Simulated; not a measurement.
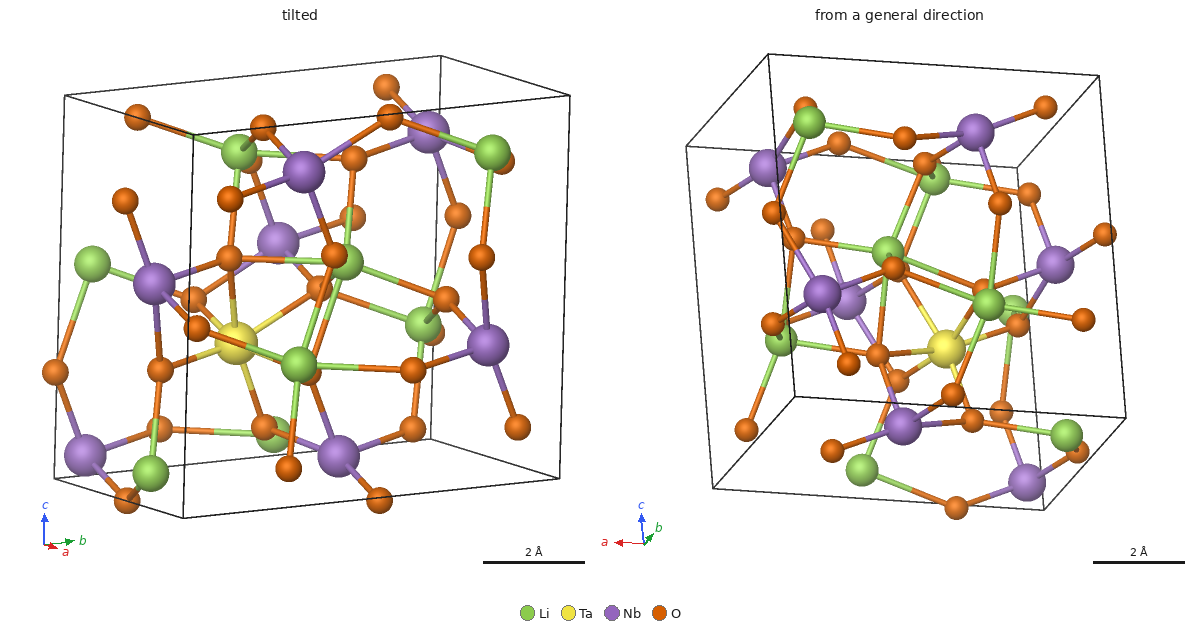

Structure drawing (ball-and-stick), viewed slightly off an axis and from a general direction. Lines trace the edges of the supercell. The host is LiNbO₃, in a cell of 40 sites, and the cell carries a charge of -1.

Q: What kind of defect was put in?

A: Tantalum on a niobium site (a substitutional impurity). It is bonded to six O in a distorted octahedral arrangement at about 1.9 to 2.1 Å. Some metal-metal contacts may not be counted.

The numbers come from an electronic-structure code, DFT PBE, scalar-relativistic, plane waves, PAW, using plane waves up to 420 eV, k-grid 2×2×2, Gaussian smearing of 0.01 eV, collinear spins.

Q: Is there a net spin in the supercell?

A: Yes, a net moment of 1.0 μB per cell in this solution.

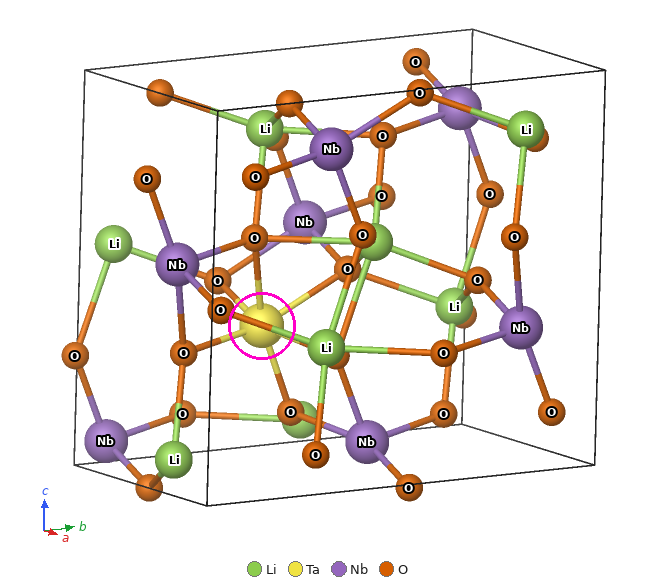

The same cell with a ring at the defect's site.

The atoms were relaxed in the host's cell with the program, DFT PBE, scalar-relativistic, plane waves, PAW.

The PBE relaxation behind this (40 atoms in its input) needed 2.5 min of wall time on 4 threads of Arm Neoverse V1, with a peak memory of 1.8 GiB. The machine was shared, and the program was a development build.
